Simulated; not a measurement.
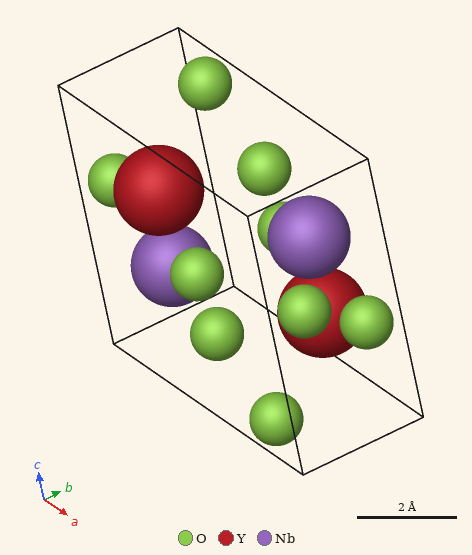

The crystal in a spheres-only representation, seen slightly off an axis. The cell (the run's own, in a reduced setting) is drawn as a box.

```
CELL_PARAMETERS angstrom
-3.31331 0.00000 -3.76256
-3.64236 0.00000 3.76256
3.47783 5.40925 0.00000
ATOMIC_POSITIONS crystal
O 0.79760 0.13500 0.08360
O 0.28600 0.44860 0.08360
O 0.20240 0.86500 0.91640
O 0.71400 0.55140 0.91640
Y 0.62120 0.87120 0.24240
Y 0.37880 0.12880 0.75760
Nb 0.14450 0.39450 0.28900
Nb 0.85550 0.60550 0.71100
O 0.99000 0.28680 0.56380
O 0.57380 0.77700 0.56380
O 0.01000 0.71320 0.43620
O 0.42620 0.22300 0.43620
```

Computed with DFT, PAW plane waves, r2SCAN. Settings: plane-wave cutoff 500 eV, k-points about 0.35 Å⁻¹ apart, Fermi-Dirac smearing of 0.1 eV, no spin polarisation. The pressure of the cell is 12 GPa.

Question: How charged are the atoms, by the Bader scheme?

Answer: Y +2.30 e; Nb +2.82 e; O -1.31 to -1.25 e.

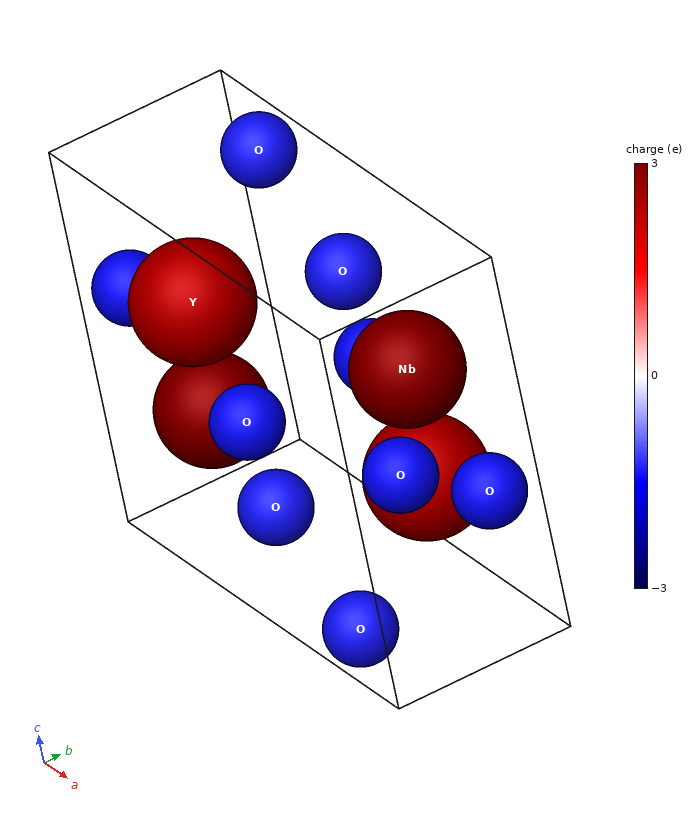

The atoms coloured by those charges.

Origin: a structure as deposited in the Crystallography Open Database, scaled to 96.6 % of the listed volume; unrelaxed. It was the input of a calculation with the program.

At this level of theory the cell isn't at rest (compressed, at 12 GPa and force components up to 1.3 eV/Å), so its distances can differ from those at equilibrium, the more so the softer the solid.

The run behind this (12 atoms in its input) took 2 min (wall time) on one thread (processor not recorded). The program was a development build.
